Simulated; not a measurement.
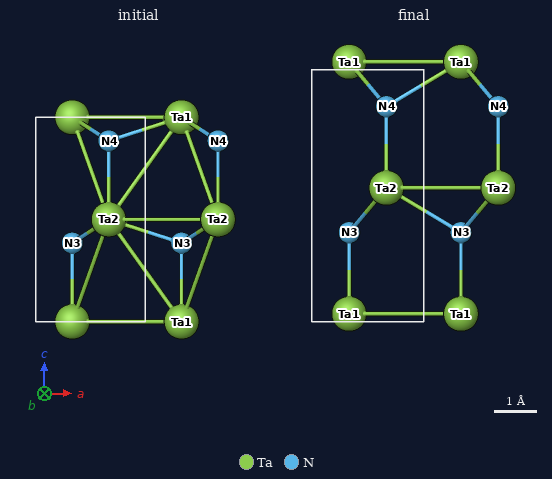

The structure of solid TaN (set up in P6_3mc) (coarse preliminary run) before (left) and after (right) a relaxation, at one scale.

Style: ball-and-stick. Shown: the cell of the calculation, repeated 2 × 1 × 1 with one cell outlined, along the b axis.

These are results of DFT PBE+D3(BJ), scalar-relativistic, plane waves, PAW, not measurements.

The input:
```yaml
crystal:
  lattice:
    - [3.0500010905, 0.0, 0.0]
    - [-1.5250005453, 2.641378426, 0.0]
    - [0.0, 0.0, 4.94]
  atoms:
    - { symbol: Ta, position: [0.3333333333, 0.6666666667, 0.0] }
    - { symbol: Ta, position: [0.6666666667, 0.3333333333, 0.5] }
    - { symbol: "N", position: [0.3333333333, 0.6666666667, 0.385] }
    - { symbol: "N", position: [0.6666666667, 0.3333333333, 0.885] }
basis:
  ecutwfc: 420
kpoints:
  mp_grid: { grid: [6, 6, 4] }
hamiltonian:
  xc: pbe
  dispersion: d3bj
scf:
  occupations: { method: gaussian, width: 0.1 }
output:
  forces: true
  stress: true
  eigenvalues: true
relax:
  adjacent_minimum: "off"
  f_tol: 0.05
  max_steps: 80
  cell: { stress_tol: 0.5 }
```

Launched with:
```bash
dft run input.yaml --threads 4 --pin off --max-ram 12288MiB --backend cpu --events-out ev --progress --plain --runs-dir out
```

Q: What changed between the two?

A: The largest moves relative to the cell, 0.19 Å, are those of Ta1, Ta2, N3 and N4. Ta1 goes along +c. By element the largest moves are Ta 0.19 Å, N 0.19 Å. The volume changes by +29.2 %, with a = b 3.050 → 3.122 Å (+2.4 %), c 4.940 → 6.092 Å (+23.3 %). Among the contacts that change: Ta1–Ta2 3.033 → 3.539 Å, Ta1–N4 1.850 → 2.101 Å, Ta1–Ta1 3.050 → 3.122 Å, Ta1–N3 1.902 → 1.967 Å. Among the angles between lasting bonds that change: Ta2–N3–Ta2 111.0° → 96.0°, Ta1–N3–Ta2 107.9° → 120.9°. The space group stays P6_3mc (No. 186). After 10 accepted moves (12 points after the start) the energy has fallen by 1281 meV per atom. Largest force component: 2.2 eV/Å at the start, 0.00029 eV/Å at the end. The pressure goes from 129.26 to 0.10 GPa. The SCF was repeated twice at an unchanged geometry on a basis and grid sized afresh for the cell, which shifted the energy by 45.5 meV per atom at most.

Cost: a run of the PBE+D3(BJ) cell relaxation behind this (4 atoms in its input) needed 14 s of wall time on 4 threads of Intel Xeon at 2.7 GHz, with a peak memory of 0.41 GiB. The host was shared, and the program was a development build.
